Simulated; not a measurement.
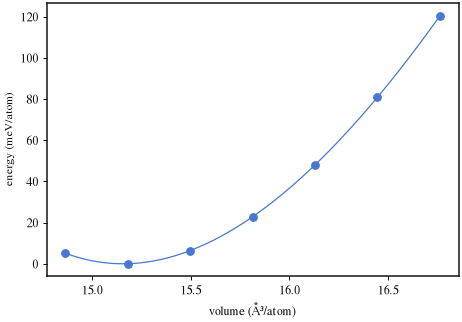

The figure shows the energy against volume.

Method: plane-wave DFT, no spin polarisation; energies at scaled volumes of the given cell, shape and fractions fixed, counted from the fit's minimum, third-order Birch-Murnaghan fit. Level: PBEsol.

> For which of these solids was it computed?
A. Te, P3_121 (No. 152)
B. Pt, P6_3/mmc (No. 194)
C. NbPd₃, I4/mmm (No. 139)
D. WC, Fm-3m (No. 225)

B, Pt: energy from 0 meV/atom to 120 meV/atom, V0 15.16 Å³/atom, B0 281 GPa. The others give: NbPd₃, energy from 0.21 meV/atom to 50.02 meV/atom, V0 14.97 Å³/atom, B0 228 GPa; Te, energy from 0.00 meV/atom to 30.13 meV/atom, V0 33.28 Å³/atom, B0 51.7 GPa; WC, energy from 0.74 meV/atom to 86.67 meV/atom, V0 10.25 Å³/atom, B0 390 GPa.

For NbPd₃, limits of the calculation: the atomic fractions, and in a volume scan the shape, are frozen while scaling, which makes layered, chain and framework solids too stiff.

For Pt, limits of the calculation: spin-orbit coupling left out, heavy elements; the atomic fractions, and in a volume scan the shape, are frozen while scaling, which makes layered, chain and framework solids too stiff.

For Te, limits of the calculation: the atomic fractions, and in a volume scan the shape, are frozen while scaling, which makes layered, chain and framework solids too stiff.

Run times: 4 timed runs behind this (PBEsol equation of state; inputs of 2 to 4 atoms) took 12 to 81 s of wall time each, on one thread of Intel Xeon at 2.3 GHz. The hosts were shared, so the times are rough. The program was a development build.
